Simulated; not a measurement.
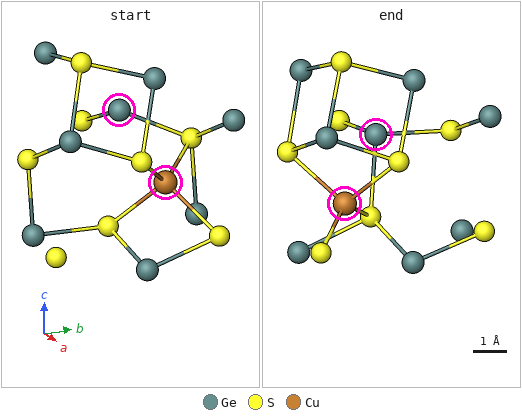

The two relaxed end points of a path for a defect cell of composition CuGe8S8 (cell charge +1) (17 atoms in the cell). Style: ball-and-stick. Shown: the atoms within 4.5 Å of the middle of the path, slightly off an axis. The atoms that move most are ringed. Bonds to atoms that aren't drawn are left out.

Theory: DFT PBE, scalar-relativistic, plane waves, PAW.

The input:
```yaml
crystal:
  lattice:
    - [0.0, -3.6648200634, -4.458243744]
    - [0.0, -3.6648200634, 4.458243744]
    - [-10.7854111416, 0.0, 0.0]
  atoms:
    - { symbol: Ge, position: [0.1923964227, 0.5576229984, 0.1299653131] }
    - { symbol: Ge, position: [0.7151591178, 0.0347826956, 0.0883065954] }
    - { symbol: Ge, position: [0.7599800012, 0.5028176582, 0.9423015395] }
    - { symbol: Ge, position: [0.2471723099, 0.9900497803, 0.9423467924] }
    - { symbol: Ge, position: [0.7409502293, 0.5160110208, 0.4129674999] }
    - { symbol: Ge, position: [0.2339798609, 0.009020908, 0.4129897472] }
    - { symbol: Ge, position: [0.3104105652, 0.4395093855, 0.618149125] }
    - { symbol: Ge, position: [0.7844923807, 0.9654161146, 0.5412494901] }
    - { symbol: S, position: [0.1559423005, 0.5940448753, 0.3527603534] }
    - { symbol: S, position: [0.6436970259, 0.1063069343, 0.3447350161] }
    - { symbol: S, position: [0.8757255081, 0.3733515568, 0.6255992585] }
    - { symbol: S, position: [0.3766290221, 0.8742331801, 0.6256134814] }
    - { symbol: S, position: [0.1299616062, 0.1278264413, 0.149276455] }
    - { symbol: S, position: [0.6222090737, 0.6200179901, 0.1492730557] }
    - { symbol: S, position: [0.8402898421, 0.9096793756, 0.8672640814] }
    - { symbol: S, position: [0.3616372347, 0.3883609715, 0.8494087106] }
    - { symbol: Cu, position: [0.609962968, 0.1399634812, 0.7654853259] }
total_charge: 1
basis:
  ecutwfc: 420
  xc_grid: 2
kpoints:
  mp_grid: { grid: [3, 3, 2], shift: [0.0, 0.0, 0.5] }
hamiltonian:
  xc: pbe
scf:
  occupations: { method: gaussian, width: 0.02 }
output:
  forces: true
neb:
  images: 5
  f_tol: 0.05
  max_iterations: 70
  order_check: false
  final_atoms:
    - { symbol: Ge, position: [0.2339889792, 0.5090497707, 0.0870325001] }
    - { symbol: Ge, position: [0.740979092, 0.0160201391, 0.0870102528] }
    - { symbol: Ge, position: [0.7845838854, 0.4655076193, 0.9587505099] }
    - { symbol: Ge, position: [0.3104906145, 0.9395894348, 0.881850875] }
    - { symbol: Ge, position: [0.7152173044, 0.5348408822, 0.4116934046] }
    - { symbol: Ge, position: [0.1923770016, 0.0576035773, 0.3700346869] }
    - { symbol: Ge, position: [0.2471823418, 0.4900199988, 0.5576984605] }
    - { symbol: Ge, position: [0.7599502197, 1.0028276901, 0.5576532076] }
    - { symbol: S, position: [0.1299820099, 0.6277909263, 0.3507269443] }
    - { symbol: S, position: [0.6221735587, 0.1200383938, 0.350723545] }
    - { symbol: S, position: [0.8403206244, 0.4097101579, 0.6327359186] }
    - { symbol: S, position: [0.3616390285, 0.8883627653, 0.6505912894] }
    - { symbol: S, position: [0.1559551247, 0.0940576995, 0.1472396466] }
    - { symbol: S, position: [0.6436930657, 0.6063029741, 0.1552649839] }
    - { symbol: S, position: [0.8757668199, 0.8733709779, 0.8743865186] }
    - { symbol: S, position: [0.3766484432, 0.3742744919, 0.8744007415] }
    - { symbol: Cu, position: [0.6100365188, -0.359962968, 0.7345146741] }
```

Command:
```bash
dft run input.yaml --threads 4 --pin off --max-ram 8192MiB --backend cpu --events-out ev --progress --plain --runs-dir out
```

### Predict the minimum-energy path and its barrier.

The barrier is about 0.247 eV in both directions, with image 3 at the top; the ends have the same energy. The Cu atom travels furthest, 2.90 Å from end to end, roughly along −b, on a path that bends up to 0.79 Å away from the straight line. At the highest image its nearest neighbour (S) is 2.16 Å away, against 2.33 Å at the start, and the surrounding atoms stand up to 0.46 Å off the mean of their end positions. The band is converged.

Energies of the converged images:

```json
{"image": "0", "path (Å)": "0.00", "E (eV)": "0.000"}
{"image": "1", "path (Å)": "0.59", "E (eV)": "0.116"}
{"image": "2", "path (Å)": "1.18", "E (eV)": "0.220"}
{"image": "3", "path (Å)": "1.77", "E (eV)": "0.247"}
{"image": "4", "path (Å)": "2.80", "E (eV)": "0.182"}
{"image": "5", "path (Å)": "3.83", "E (eV)": "0.179"}
{"image": "6", "path (Å)": "4.86", "E (eV)": "0.000"}
```

The geometry at the top of the path:

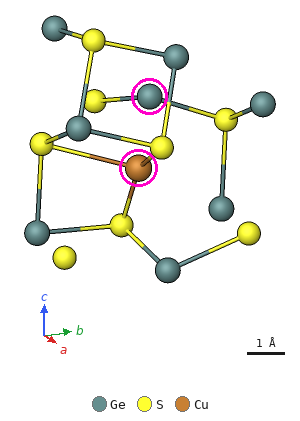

Limits of the set-up: the periodic images lie only 5.8 Å apart, so the values are limited by the cell's size; the cell is charged, on a uniform background, and energies carry no finite-size correction.

Cost: 7.2 min on 4 threads of AMD EPYC 9R45 96-Core Processor (Zen 5), with other jobs on the host, peak memory 2.4 GiB.
